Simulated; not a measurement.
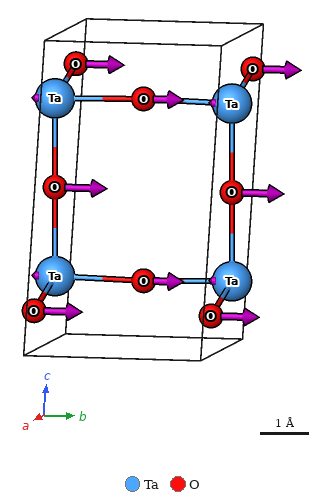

One vibrational mode of solid Ta2O5 at the zone centre. The purple arrows give the relative displacements of the atoms. A ball-and-stick model of the cell of the calculation, seen slightly off an axis.

Computed with an electronic-structure code, DFT PBEsol, scalar-relativistic, plane waves, PAW.

The input:
```yaml
crystal:
  lattice:
    - [3.839319293, 0.0, -0.0291341006]
    - [0.0, 3.8599106161, 0.0]
    - [-1.867458097, 0.0, 6.5183934738]
  atoms:
    - { symbol: Ta, position: [0.6461571431, 0.0, 0.7921493973] }
    - { symbol: Ta, position: [0.3538428569, 0.0, 0.2078506027] }
    - { symbol: O, position: [0.6498526072, 0.5, 0.7990084904] }
    - { symbol: O, position: [0.3501473928, 0.5, 0.2009915096] }
    - { symbol: O, position: [0.1852657891, 0.0, 0.8703075404] }
    - { symbol: O, position: [0.8147342109, 0.0, 0.1296924596] }
    - { symbol: O, position: [0.5, 0.0, 0.5] }
basis:
  ecutwfc: 420
kpoints:
  mp_grid: { grid: [8, 8, 4] }
hamiltonian:
  xc: pbesol
scf:
  occupations: { method: fixed }
output:
  eigenvalues: true
phonons:
  method: dfpt
  dielectric: true
  rigid_motions: translations
  eigenvectors: true
```

Frequencies are those without the non-analytic (LO–TO) term.

Describe the mode and give its frequency.

Answer. This is the A_u mode at 2.50 THz, optical level 3 of 18, counted from below (1 lower level is imaginary, so the structure is unstable), infrared-active by symmetry. The O (1g) and O (2m) and O (2n) sublattices move against the Ta sublattice, along b; it stretches the O–Ta bonds (1.93 Å); the kinetic energy is shared as O 82 %, Ta 18 %. Its infrared intensity is 120 (D/Å)²/amu.

Time and hardware: the PBEsol phonon run behind this took 2.5 min of wall time on 4 threads (processor not recorded). The program was a development build.
